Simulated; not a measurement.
The structure in question:

```
CELL_PARAMETERS angstrom
6.53028 0.00000 0.00000
0.00000 6.53028 0.00000
0.00000 0.00000 6.53028
ATOMIC_POSITIONS crystal
Sn 0.00000 0.00000 0.00000
S 0.25000 0.25000 0.25000
Sn 0.00000 0.50000 0.50000
S 0.25000 0.75000 0.75000
Sn 0.50000 0.00000 0.50000
S 0.75000 0.25000 0.75000
Sn 0.50000 0.50000 0.00000
S 0.75000 0.75000 0.25000
```

Before looking at a picture, describe the arrangement of atoms.

Answer. The structure is one of SnS. The atoms follow space group F-43m (No. 216); the Bravais lattice is face-centred cubic. The arrangement is known as zinc blende (sphalerite type). The cell comprises 4 formula units: 4 Sn, 4 S. The polyhedra are SnS4 tetrahedra; they share corners. Sn bonds to four S in a tetrahedral arrangement at 2.83 Å. The coordination shell of S holds four Sn in a tetrahedral arrangement at 2.83 Å. The bonds build a three-dimensional framework.

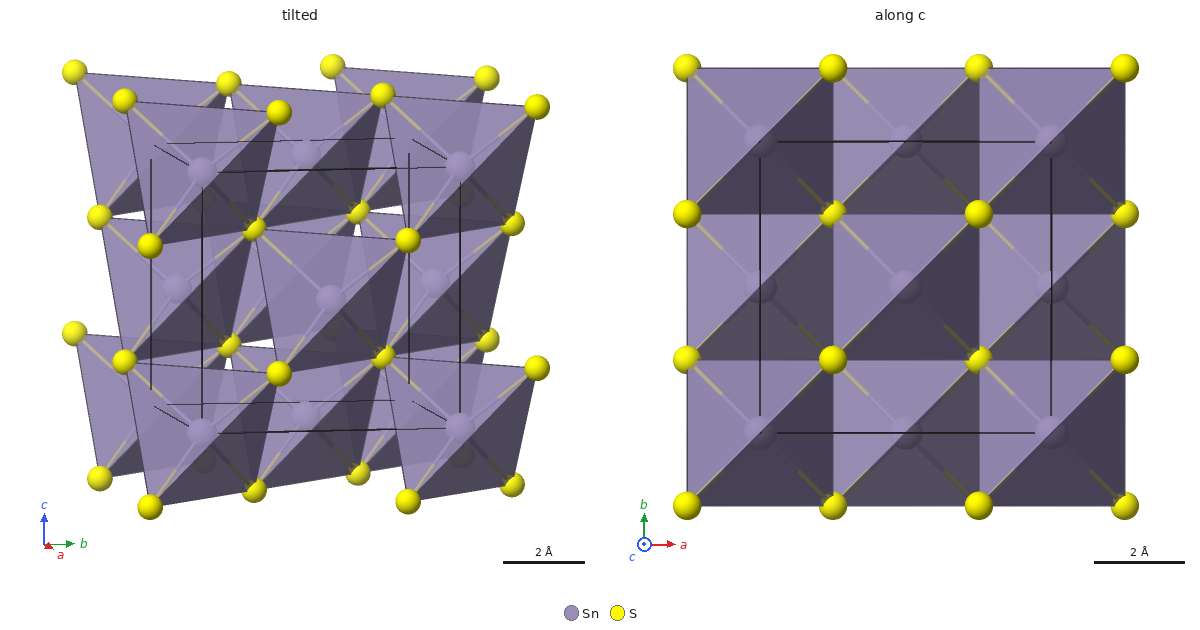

We look at a polyhedral model of the crystal slightly off an axis and along the c axis. Thin lines show the conventional unit cell, with boundary atoms drawn in all their periodic places. A few atoms beyond the faces are included.

Its origin is a structure listed in the Materials Project. Earlier steps of the study may have refined or changed the cell and positions. It was the input of a calculation with the program.

The PBEsol single point behind this (2 atoms in its input) took 0.9 s on one thread (processor not recorded). The command was `dft run input.yaml --threads 1 --pin off --max-ram 1228MiB --backend cpu --events-out ev --progress --plain --runs-dir out`. The program was a development build.
